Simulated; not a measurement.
LiAl: single-point calculation

System: LiAl (4 atoms in the cell).
Method: DFT PBEsol, scalar-relativistic, plane waves, PAW, no spin polarisation.

The structure derives from a Materials Project entry. It belongs to a series of runs on one base structure; here: input drawn at random. Figures and captions count atoms from 1; the log counts them from 0 in places.

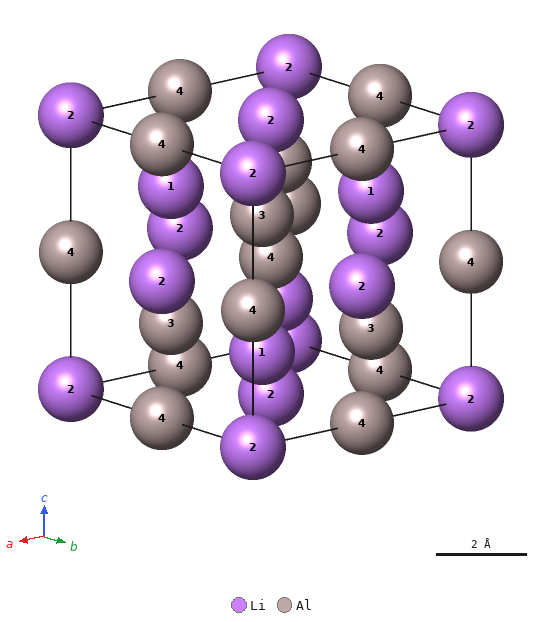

The structure (spheres-only view of the cell 4 times as large as that of the calculation, set on its symmetry axes, seen at an oblique angle; atoms are numbered from 1 in the order of the input).

**Input**
```yaml
crystal:
  lattice:
    - [0.0, 3.1633927108, 3.1633927108]
    - [3.1633927108, 0.0, 3.1633927108]
    - [3.1633927108, 3.1633927108, 0.0]
  atoms:
    - { symbol: Li, position: [0.25, 0.25, 0.25] }
    - { symbol: Li, position: [0.0, 0.0, 0.0] }
    - { symbol: Al, position: [0.75, 0.75, 0.75] }
    - { symbol: Al, position: [0.5, 0.5, 0.5] }
basis: {}
kpoints:
  mp_grid: { grid: [6, 6, 6] }
hamiltonian:
  xc: pbesol
scf:
  occupations: { method: gaussian, width: 0.1 }
output:
  forces: true
  stress: true
  eigenvalues: true
```

Command:
```bash
dft run input.yaml --threads 1 --pin off --max-ram 1331MiB --backend cpu --events-out ev --progress --plain --runs-dir out
```

**What the program printed**
```
Engine: dft, aarch64-unknown-linux-gnu
Pseudopotentials: kind: paw
Pseudopotential: Li, paw, valence charge 3, recommended cutoff 420 eV (normal), Li.paw
Pseudopotential: Al, paw, valence charge 3, recommended cutoff 420 eV (normal), Al.paw
Functional definition: PBEsol
  exchange = pbesol_x
  correlation = pbesol_c
Crystal: 4 atoms, lattice volume = 63.312 Å³
Basis set: ecut = 420 eV, 1243 PW (Γ), exchange–correlation on 60×60×60 points (8 copies of the dense FFT grid, shifted against one another)
Bands: 10, of which v1, the nominal top of the filled ones, is band 6 counted from 1 (5 counted from 0)
Symmetry: 48 space group operations
Space group: Fd-3m (ITA 227), of the structure as read, at distance tolerance 4.0e-5 Å
k-points: 16 of 216
Non-local potential: Li, projectors of the file, l = 0: 3, l = 1: 2, l = 2: 1
Non-local potential: Al, projectors of the file, l = 0: 2, l = 1: 2, l = 2: 1
PAW form: soft (Blöchl's): semilocal exchange-correlation on the pseudo side does not see the compensation charge
PAW frozen core: Al, regenerated for the run's functional, and the local potential with it (the file was generated under x = pbe(κ = 0.804, μ = 0.2195149727645171), c = pbe(β = 0.06672455060314922))
PAW one-centre angular grid: Li, 110 points (default); XC on 64 Gauss nodes
PAW one-centre angular grid: Al, 110 points (default); XC on 64 Gauss nodes
Initial density: superposition of atomic densities (neutral atoms: chi_scale 0, normalization atom), corrected by the library's trained network
Initial wavefunctions: pseudopotential atomic-orbital guess
Functional: x = pbesol(κ = 0.804, μ = 0.12345679012345678), c = pbesol(β = 0.046)
SCF iter   1: F=—  HF=-1455.741072 eV  |F-HF|=—  |Δ(HF+E_count)|=         —  Δρ=2.65e-3  dr2=3.33e-3  ethr=1.77e-3  ⟨swp⟩=5.2  Hψ=1106  notcnv=0
preconditioner: auto → none  [insulator: Δε(μ)=0.112 eV  Ē_g=6.403 eV  σ=0.100 eV  W_gap=0.53  n_scr=14 (ndim 8)  ℏωp=13.2 eV  f_vac=0.000  D(μ)=1.48/eV (n_scr^D=14)  ε∞_Penn≈5.2]
SCF iter   2: F=—  HF=-1455.739727 eV  |F-HF|=—  |Δ(HF+E_count)|=   1.35e-3  Δρ=1.17e-3  dr2=6.34e-4  ethr=2.77e-5  ⟨swp⟩=1.1  Hψ=294  notcnv=0
SCF iter   3: F=—  HF=-1455.739557 eV  |F-HF|=—  |Δ(HF+E_count)|=   1.70e-4  Δρ=1.01e-4  dr2=5.29e-6  ethr=5.29e-6  ⟨swp⟩=2.0  Hψ=192  notcnv=0
SCF iter   4: F=—  HF=-1455.739554 eV  |F-HF|=—  |Δ(HF+E_count)|=   3.46e-6  Δρ=1.25e-5  dr2=1.85e-7  ethr=4.41e-8  ⟨swp⟩=1.9  Hψ=215  notcnv=0
iter 5 did not close the SCF: its close was put off for the readings that it lacked (scf_convergence_deferred on its scf_iter line)
SCF iter   5: F=-1455.739554 eV  HF=-1455.739554 eV  |F-HF|=5.71e-10  |Δ(HF+E_count)|=   5.31e-8  Δρ=1.48e-6  dr2=7.05e-10  ethr=1.54e-9  ⟨swp⟩=2.1  Hψ=222  notcnv=0
SCF iter   6: F=-1455.739554 eV  HF=-1455.739554 eV  |F-HF|=6.37e-12  |Δ(HF+E_count)|=  3.75e-10  Δρ=1.55e-7  dr2=7.10e-12  ethr=5.88e-12  ⟨swp⟩=1.0  Hψ=479  notcnv=0
SCF 1 converged in 6 iterations: F = -1455.739554 eV  dr2 = 7.10e-12
  greatest PAW one-centre occupation: 1.000 electrons in one spin orbital (limit 2), on the Li atom at site 1 (counted from 0), in its partial waves of l = 0
```

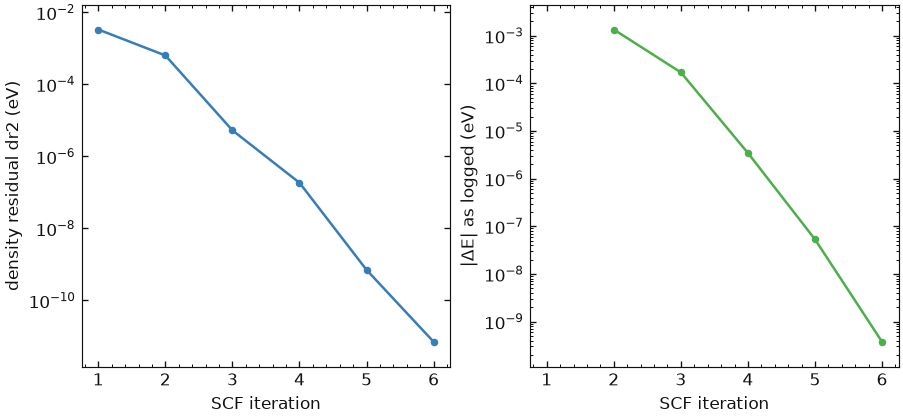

Convergence of the self-consistent field: density residual dr2 and size of the energy change against the SCF iteration. The residual falls at every step.

```
SCF converged after 6 iterations
Free energy (F): -1455.739554 eV
Harris-Foulkes:  -1455.739554 eV  (|F-HF|=6.37e-12)
Internal energy: -1455.732264 eV  (E = F + TS)
E sigma→0 (E₀):  -1455.735909 eV
Entropy (-TS):   -0.007289 eV (-1.822 meV/atom)
Fermi energy:    5.420537 eV
--- Per-component energies (eV) ---
  E_band       = -151.187509
  E_kinetic    = 88.438421
  E_local      = -226.854625  (includes V_loc(G=0)·N_el)
  E_nonlocal   = -45.121332
  E_hartree    = 73.907202
  E_xc         = -98.974534
  E_vxc        = -84.519639  (∫ρ·V_xc dr)
  E_paw        = -948.983907  (= ΣΔE_a)
  E_vpaw       = -30.944755  (= ΣTr[D̂ρ^β])
  E_aug_tail   = 0.000017  (compensation charges beyond the density's cutoff)
  E_ewald      = -298.181786
  E_core_change = 0.038278  (= ΣΔE_core)
  E_smearing   = -0.007289  (= −TS)
  E_closure    = 0.000000  (closes the sum)
  Σ components = -1455.739554   (vs F -1455.739554, Δ=0.00e0)
--- Forces (eV/Å), atoms counted from 1 ---
  atom   1  Li     0.00000000    -0.00000000    -0.00000000
  atom   2  Li     0.00000000    -0.00000000    -0.00000000
  atom   3  Al    -0.00000000     0.00000000     0.00000000
  atom   4  Al    -0.00000000    -0.00000000     0.00000000
  max |Σ_I F_I| component: 2.78e-17 eV/Å
--- Stress (GPa, compression-positive) ---
       -0.288131      -0.000000      -0.000000
        0.000000      -0.288131      -0.000000
        0.000000      -0.000000      -0.288131
  P = ⅓ Tr σ = -0.2881 GPa (-2.881 kbar)
--- Band table (eV; the first three rows and the last of 16) ---
  k-point 0: bands = ["-40.7733", "-40.7297", "-3.4623", "5.8473", "5.8473", "5.8473", "6.3011", "6.3011", "6.3011", "8.2540"]
  k-point 1: bands = ["-40.7711", "-40.7319", "-3.2130", "3.5276", "5.1784", "5.1784", "6.8697", "7.1477", "7.1477", "8.5098"]
  k-point 2: bands = ["-40.7658", "-40.7370", "-2.5108", "1.2910", "4.8021", "4.8021", "6.4531", "6.4531", "6.5055", "9.8840"]
  k-point 15: bands = ["-40.7513", "-40.7513", "-0.3519", "-0.3519", "2.1741", "2.1741", "6.7512", "6.7512", "9.7307", "9.7307"]
```

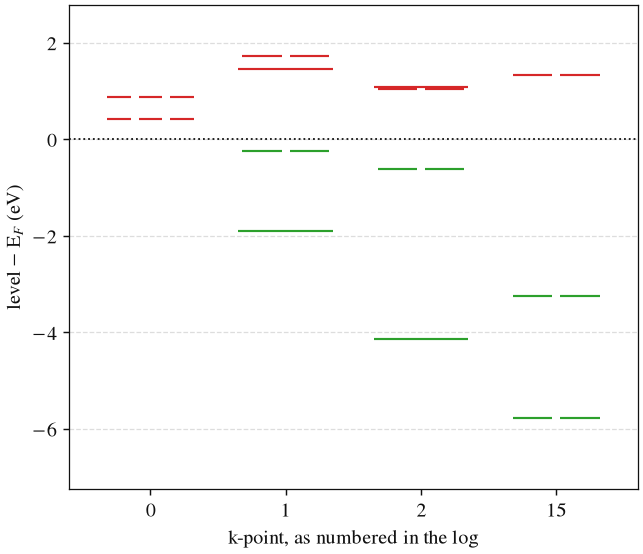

Kohn–Sham levels near the Fermi level (dotted) at the few k-points that the log prints; levels within 0.02 eV of each other stand side by side. The system is metallic on the full mesh.

**Summary**

| quantity | value |
| --- | --- |
| outcome | converged |
| space group (tolerance 0.01 Å) | Fd-3m (227) |
| electrons treated | 12 |
| free energy | −1455.7396 eV |
| Fermi energy | 5.421 eV |
| gap on the k-point mesh | none (metallic) |
| pressure | −0.29 GPa |
| largest force (length of the vector) | under 0.001 eV/Å |
| hardware | 1 thread of an Arm (aarch64) CPU, shared host |
| wall time | 0.99 s |
| peak memory | 0.27 GiB |
